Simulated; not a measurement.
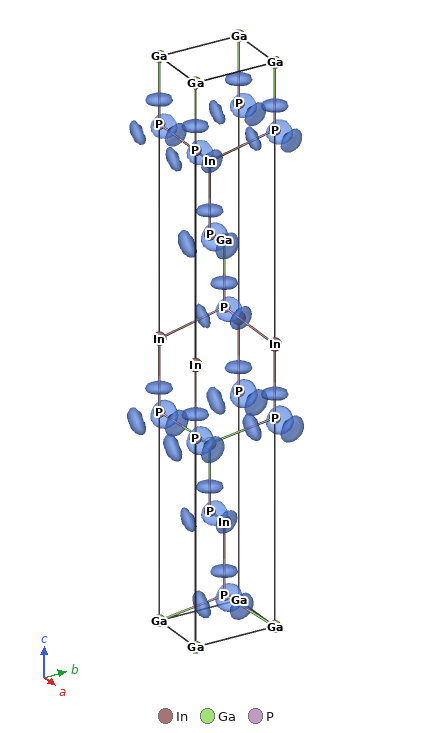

The picture shows: InGaP$_{2}$. Isosurface of the ELF at 0.85 (blue), seen slightly off an axis. Core shells and regions of very low density are left out. Sticks mark near contacts.

Space group R3m; a cell that goes back to a database of computed crystals (as listed there, or changed since), not necessarily the ambient phase.

Level of theory: Kohn-Sham DFT of a periodic cell, LDA, built-in PAW.

### Where are the electrons localised?

The surface consists of twelve lobes of the valence shell of P pointing towards Ga (polar bonds) and twelve lobes of the valence shell of P pointing towards In (polar bonds), counted in one cell of 12 atoms. Any copies at cell faces, edges or corners count once. Along the contacts the grid gives the following. Ga–P (2.34 Å): the ELF peaks at about 0.90 in the valence shell of P, 0.8 Å from its nucleus, and is about 0.75 at the midpoint. In–P (2.49 Å): the ELF peaks at about 0.90 in the valence shell of P, 0.8 Å from its nucleus, and is about 0.55 at the midpoint.

Timing: the LDA single point behind this (4 atoms in its input) took 6.5 s of wall time on 2 threads of AMD EPYC 7R13 (Zen 3), with a peak memory of 0.46 GiB. The host was shared, so the time is rough. The program was a development build.
